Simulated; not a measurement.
**Ga$_{23}$Sb$_{24}$P: single-point calculation (part 2 of 2)**

The same run, continued: Ga$_{23}$Sb$_{24}$P (defect cell, 48 atoms in the cell); DFT PBE, scalar-relativistic, plane waves, PAW, spin-polarised; cutoff 420 eV, 1×1×1 k-mesh, Gaussian smearing of 0.05 eV, collinear spins. The structure derives from a Materials Project entry.

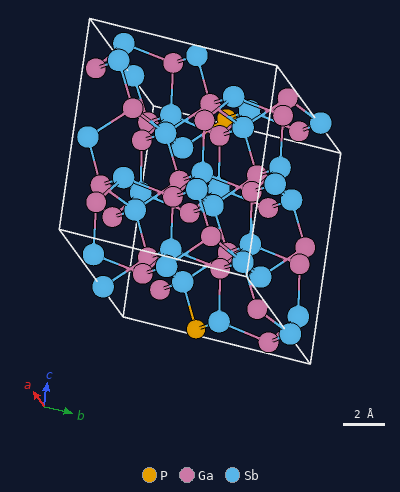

Figure 1. The structure as given in the input (ball-and-stick view of the cell of the calculation, seen at an oblique angle). An atom can appear more than once, as a periodic image.

**What the program printed, continued**
```
  k-point 0 ↑: bands = ["-21.5685", "-21.5352", "-21.5280", "-21.4989", "-21.4769", "-21.4744", "-21.4635", "-21.4615", "-21.4450", "-21.4444", ... 140 levels left out ..., "-7.3965", "-7.3955", "-7.3947", "-7.3937", "-7.3930", "-7.3924", "-7.3917", "-7.3905", "-7.3901", "-7.3890", "-7.3889", "-7.3883", "-7.3868", "-7.3849", "-7.3847", "-7.3833", "-7.3791", "-7.3782", "-7.3770", "-7.3763", "-7.3709", "-7.3707", "-7.3683", "-7.3679", "-7.3657", "-7.3653", "-7.3636", "-7.3630", "-7.3622",
      "-7.3584", "-7.3573", "-7.3566", "-7.3547", "-7.3542", "-7.3537", "-7.3507", "-7.3500", "-7.3468", "-7.3454", "-7.3443", "-7.3425", "-7.3412", "-7.3407", "-7.3402", "-7.3395", "-7.3379", "-7.3374", "-7.3370", "-7.3364", "-7.3359", "-7.3346", "-7.3333", "-7.3321", "-7.3250", "-7.3248", "-7.3232", "-7.3230", "-7.3173", "-7.3161", "-7.3148", "-7.3138", "-7.3114", "-7.3105", "-7.3077", "-7.3068", "-7.3053", "-7.3046", "-7.2990", "-7.2980",
      "-7.2966", "-7.2955", "-7.2712", "-7.2699", "-7.2682", "-7.2669", "-7.1928", "-7.1922", "-7.1907", "-7.1902", "-7.1877", "-7.1872", "-7.1511", "-7.1507", "-7.1469", "-7.1466", "-4.5659", "-3.6313", "-3.1329", "-2.9983", "-2.6682", "-2.6612", "-2.5768", "-2.5422", "-2.5312", "-2.5176", "-2.5072", "-2.3005", "-2.2837", "-2.0300", "-1.9663", "-1.9187", "-1.8808", "-1.7464", "-1.7237", "-1.7230", "-1.6995", "-1.6757", "-1.6288", "-1.4428",
      "-0.6688", "0.9020", "1.0885", "1.1177", "1.1448", "1.1627", "1.2238", "1.2944", "1.2997", "1.3808", "1.4021", "1.4478", "1.8081", "2.1212", "2.2909", "2.3398", "2.4044", "2.4131", "2.4638", "2.4677", "2.4831", "3.3064", "3.3075", "3.5608", "3.6831", "3.7061", "3.8844", "3.9081", "4.3585", "4.3842", "4.4447", "4.7761", "4.7911", "4.8166", "4.9467", "4.9504", "4.9990", "5.0423", "5.1534", "5.2242",
      "5.3090", "5.3304", "5.3612", "5.3976", "5.4043", "5.4053", "5.4235", "5.4980", "5.5017", "5.5069", "5.5323", "5.5332", "5.5611", "5.5783", "5.5873", "5.5909", "5.5932", "5.6057", "5.6621", "5.6652", "5.6728", "5.6769", "6.2445", "6.3078", "6.3660", "6.4106", "6.4125", "6.4661", "6.4944", "7.2121", "7.4574", "7.5999", "7.6598", "7.7167", "8.1648", "8.2990", "8.3329", "8.4218", "8.4382", "9.0097",
      "9.1065", "9.1915", "9.3216", "9.4486", "9.5698", "9.5804", "9.6819", "9.7141", "9.7521", "9.7935", "9.8023"]
  k-point 0 ↓: bands = ["-21.5685", "-21.5352", "-21.5280", "-21.4989", "-21.4769", "-21.4744", "-21.4635", "-21.4615", "-21.4450", "-21.4444", ... 140 levels left out ..., "-7.3965", "-7.3955", "-7.3947", "-7.3937", "-7.3930", "-7.3924", "-7.3917", "-7.3905", "-7.3901", "-7.3890", "-7.3889", "-7.3883", "-7.3868", "-7.3849", "-7.3847", "-7.3833", "-7.3791", "-7.3782", "-7.3770", "-7.3763", "-7.3709", "-7.3707", "-7.3683", "-7.3679", "-7.3656", "-7.3653", "-7.3636", "-7.3630", "-7.3622",
      "-7.3584", "-7.3573", "-7.3566", "-7.3547", "-7.3542", "-7.3537", "-7.3507", "-7.3500", "-7.3468", "-7.3454", "-7.3443", "-7.3425", "-7.3412", "-7.3407", "-7.3402", "-7.3395", "-7.3379", "-7.3374", "-7.3370", "-7.3364", "-7.3359", "-7.3346", "-7.3333", "-7.3321", "-7.3250", "-7.3248", "-7.3232", "-7.3230", "-7.3173", "-7.3161", "-7.3148", "-7.3138", "-7.3114", "-7.3105", "-7.3077", "-7.3068", "-7.3053", "-7.3046", "-7.2990", "-7.2980",
      "-7.2966", "-7.2955", "-7.2712", "-7.2699", "-7.2682", "-7.2669", "-7.1928", "-7.1922", "-7.1907", "-7.1902", "-7.1877", "-7.1872", "-7.1511", "-7.1507", "-7.1469", "-7.1466", "-4.5659", "-3.6313", "-3.1329", "-2.9983", "-2.6682", "-2.6612", "-2.5768", "-2.5422", "-2.5312", "-2.5176", "-2.5072", "-2.3005", "-2.2837", "-2.0300", "-1.9663", "-1.9187", "-1.8808", "-1.7464", "-1.7236", "-1.7230", "-1.6995", "-1.6757", "-1.6288", "-1.4428",
      "-0.6688", "0.9020", "1.0885", "1.1177", "1.1448", "1.1627", "1.2238", "1.2944", "1.2997", "1.3808", "1.4021", "1.4478", "1.8081", "2.1212", "2.2909", "2.3398", "2.4044", "2.4131", "2.4638", "2.4677", "2.4831", "3.3064", "3.3075", "3.5608", "3.6831", "3.7061", "3.8844", "3.9081", "4.3585", "4.3842", "4.4447", "4.7761", "4.7911", "4.8166", "4.9467", "4.9505", "4.9990", "5.0423", "5.1534", "5.2242",
      "5.3090", "5.3304", "5.3612", "5.3976", "5.4043", "5.4053", "5.4236", "5.4980", "5.5017", "5.5069", "5.5323", "5.5332", "5.5611", "5.5783", "5.5873", "5.5909", "5.5932", "5.6058", "5.6621", "5.6652", "5.6728", "5.6769", "6.2445", "6.3078", "6.3660", "6.4106", "6.4125", "6.4661", "6.4944", "7.2121", "7.4574", "7.5999", "7.6598", "7.7167", "8.1648", "8.2990", "8.3329", "8.4218", "8.4382", "9.0097",
      "9.1065", "9.1915", "9.3216", "9.4486", "9.5698", "9.5804", "9.6819", "9.7141", "9.7521", "9.7935", "9.8024"]
--- Löwdin populations: 48 sites ---
  site symbol       q [e]    m [muB]
     0      P      5.1374     0.0000
     1     Ga     13.2929     0.0000
     2     Ga     13.3023     0.0000
     3     Ga     13.3003     0.0000
     4     Ga     13.3166     0.0000
     5     Ga     13.2985     0.0000
     6     Ga     13.2977     0.0000
     7     Ga     13.2975     0.0000
     8     Ga     13.3166     0.0000
     9     Ga     13.2987     0.0000
    10     Ga     13.3005     0.0000
    11     Ga     13.3025     0.0000
    12     Ga     13.3002     0.0000
    13     Ga     13.3058     0.0000
    14     Ga     13.3061     0.0000
    15     Ga     13.3046     0.0000
    16     Ga     13.2947     0.0000
    17     Ga     13.2974     0.0000
    18     Ga     13.2968     0.0000
    19     Ga     13.2968     0.0000
    20     Ga     13.2948     0.0000
    21     Ga     13.2977     0.0000
    22     Ga     13.3047     0.0000
    23     Ga     13.3064     0.0000
    24     Sb     14.6239     0.0000
    25     Sb     14.6668     0.0000
    26     Sb     14.6599     0.0000
    27     Sb     14.6611     0.0000
    28     Sb     14.6637     0.0000
    29     Sb     14.6663     0.0000
    30     Sb     14.6638     0.0000
    31     Sb     14.6638     0.0000
    32     Sb     14.6638     0.0000
    33     Sb     14.6662     0.0000
    34     Sb     14.6608     0.0000
    35     Sb     14.6601     0.0000
    36     Sb     14.6581     0.0000
    37     Sb     14.6395     0.0000
    38     Sb     14.6421     0.0000
    39     Sb     14.6645     0.0000
    40     Sb     14.6654     0.0000
    41     Sb     14.6784     0.0000
    42     Sb     14.6708     0.0000
    43     Sb     14.6704     0.0000
    44     Sb     14.6651     0.0000
    45     Sb     14.6781     0.0000
    46     Sb     14.6642     0.0000
    47     Sb     14.6416     0.0000
  spilling = 0.001617 (of n_electrons = 664.000000)
--- Band densities, each state counted as filled ---
  window                                       electrons  max residual (eV)  cut levels
  e_range: [-0.25, 0.25]             4.000000 + 4.000000             1.2e-6           0
  e_range: [-1.2, 0]                 5.000000 + 5.000000             1.2e-6           0
  e_range: [0, 1.2]                  6.000000 + 6.000000             2.2e-6           0
  e_range: [-0.26, 0.06]             4.000000 + 4.000000             1.2e-6           0
  e_range: [-0.51, -0.45]            1.000000 + 1.000000             8.7e-7           0
  e_range: [0.45, 0.78]              5.000000 + 5.000000             2.2e-6           0
  e_range: [-1.47, -1.16]            7.000000 + 7.000000             2.7e-6           0
```

This output came from the following input.

**The input**
```yaml
crystal:
  lattice:
    - [6.480779, -3.741679, 7.132965]
    - [-6.480779, 3.741679, 7.132965]
    - [-6.480779, -11.225038, -7.132964]
  atoms:
    - { symbol: P, position: [0.0845428507, 0.4182675058, 1.1629e-05] }
    - { symbol: Ga, position: [0.5815100467, 0.9143201439, 0.0003843888] }
    - { symbol: Ga, position: [0.7486649897, 0.5850088533, 0.8304028367] }
    - { symbol: Ga, position: [0.2542354942, 0.0840166233, 0.8360105822] }
    - { symbol: Ga, position: [0.4144804286, 0.7474079025, 0.6676156706] }
    - { symbol: Ga, position: [0.914846484, 0.255275614, 0.6665198398] }
    - { symbol: Ga, position: [0.0822925352, 0.9191992043, 0.5013922988] }
    - { symbol: Ga, position: [0.5812090775, 0.4178909677, 0.4989023453] }
    - { symbol: Ga, position: [0.7470248074, 0.080006553, 0.3326958438] }
    - { symbol: Ga, position: [0.2484835433, 0.5888108881, 0.3337731649] }
    - { symbol: Ga, position: [0.4186502963, 0.2481784517, 0.1642199374] }
    - { symbol: Ga, position: [0.9187004597, 0.7546626423, 0.1699350743] }
    - { symbol: Ga, position: [0.1585771429, 0.8307358285, -7.31005e-05] }
    - { symbol: Ga, position: [0.6727143222, 0.3345152121, -0.0001484438] }
    - { symbol: Ga, position: [0.8334967038, 0.0032541895, 0.8332699337] }
    - { symbol: Ga, position: [0.3307188736, 0.4929623355, 0.8312742619] }
    - { symbol: Ga, position: [0.5008838031, 0.1628603571, 0.6659172759] }
    - { symbol: Ga, position: [0.0015138384, 0.6682937745, 0.6653541258] }
    - { symbol: Ga, position: [0.1675762507, 0.3316455098, 0.4978417426] }
    - { symbol: Ga, position: [0.6698000375, 0.8338772756, 0.5021061994] }
    - { symbol: Ga, position: [0.8352983674, 0.4967406267, 0.334041728] }
    - { symbol: Ga, position: [0.3361699053, 0.0029906688, 0.3345523504] }
    - { symbol: Ga, position: [0.499852071, 0.6615520525, 0.1691096041] }
    - { symbol: Ga, position: [0.0006410323, 0.1701790407, 0.1665487574] }
    - { symbol: Sb, position: [0.2712152656, 0.6051505519, 0.0003147698] }
    - { symbol: Sb, position: [0.7686002296, 0.1038876068, 4.37703e-05] }
    - { symbol: Sb, position: [0.9333517978, 0.7735366935, 0.8301611572] }
    - { symbol: Sb, position: [0.4402842157, 0.2697644092, 0.8348055728] }
    - { symbol: Sb, position: [0.60304952, 0.9355542585, 0.6674774948] }
    - { symbol: Sb, position: [0.1017490679, 0.4388205429, 0.664499443] }
    - { symbol: Sb, position: [0.2692123078, 0.1041565238, 0.5000498935] }
    - { symbol: Sb, position: [0.7692159599, 0.6041434979, 0.4998310567] }
    - { symbol: Sb, position: [0.9357337977, 0.2677133012, 0.3323011861] }
    - { symbol: Sb, position: [0.4371096016, 0.7744923392, 0.3356984758] }
    - { symbol: Sb, position: [0.6060337767, 0.4347832717, 0.1652457768] }
    - { symbol: Sb, position: [0.1034400365, 0.9433698446, 0.1698157082] }
    - { symbol: Sb, position: [0.3518082782, 0.0132858259, 0.0001065813] }
    - { symbol: Sb, position: [0.8606745081, 0.5258168443, 8.11184e-05] }
    - { symbol: Sb, position: [0.0249528928, 0.1905536057, 0.8337844443] }
    - { symbol: Sb, position: [0.5197475747, 0.6824794566, 0.8352668936] }
    - { symbol: Sb, position: [0.6851887184, 0.3524458693, 0.6655440557] }
    - { symbol: Sb, position: [0.1889546189, 0.8556608338, 0.6675805369] }
    - { symbol: Sb, position: [0.3530816041, 0.5195565176, 0.4972687757] }
    - { symbol: Sb, position: [0.8559065002, 0.0225294726, 0.5029775896] }
    - { symbol: Sb, position: [0.0200096463, 0.6871101389, 0.3348311642] }
    - { symbol: Sb, position: [0.5214876498, 0.188305929, 0.3325242049] }
    - { symbol: Sb, position: [0.6849334943, 0.8470980352, 0.1652719294] }
    - { symbol: Sb, position: [0.1915301543, 0.3567353858, 0.1665135799] }
magnetization:
  spin_polarized: true
basis:
  ecutwfc: 420
  fft_grid_basis: typed
kpoints:
  mp_grid: { grid: [1, 1, 1] }
hamiltonian:
  xc: pbe
  pseudopotentials: { kind: paw }
scf:
  occupations: { method: gaussian, width: 0.05 }
  n_extra_bands: 18
output:
  forces: true
  stress: false
  eigenvalues: true
  bader: false
  write_density: false
  volumetric_format: npy
  populations: true
  band_densities:
    - { e_range: [-0.25, 0.25] }
    - { e_range: [-1.2, 0.0] }
    - { e_range: [0.0, 1.2] }
    - { e_range: [-0.26, 0.06] }
    - { e_range: [-0.51, -0.45] }
    - { e_range: [0.45, 0.78] }
    - { e_range: [-1.47, -1.16] }
  dos:
    e_range: [-30, 8]
    de: 0.02
    method: { smearing: { sigma: 0.03, scheme: gaussian } }
    projected: { site_lists: { Ga: [Ga], P: [P], Sb: [Sb] } }
checkpoint:
  read: start.run
  write: ck
  compress: false
  write_wavefunctions: false
  write_every: 100000
```

Command:
```bash
dft run input.yaml --threads 8 --pin off --max-ram 16384MiB --backend cpu --events-out ev --progress --plain --runs-dir out
```

**Key numbers**

| quantity | value |
| --- | --- |
| outcome | converged |
| electrons treated | 664 |
| free energy | −243397.9662 eV |
| Fermi energy | 7.689 eV |
| gap on the k-point mesh | 0.06 eV |
| net moment of the cell | 0.00 μB |
| integrated absolute moment | 0.00 μB |
| largest force (length of the vector) | 0.057 eV/Å |
| hardware | 8 threads of Arm Neoverse V2, 24 GiB of memory available, shared host |
| wall time | 30 s (CPU time 3.7 min) |
| peak memory | 4.4 GiB |

**Notes**

Warnings of the run: no lower state was ruled out. The mesh needn't hold the band edges, so the true gap of this method can differ. The k-point mesh may be coarse for a cell of this size, so the results may not be converged.
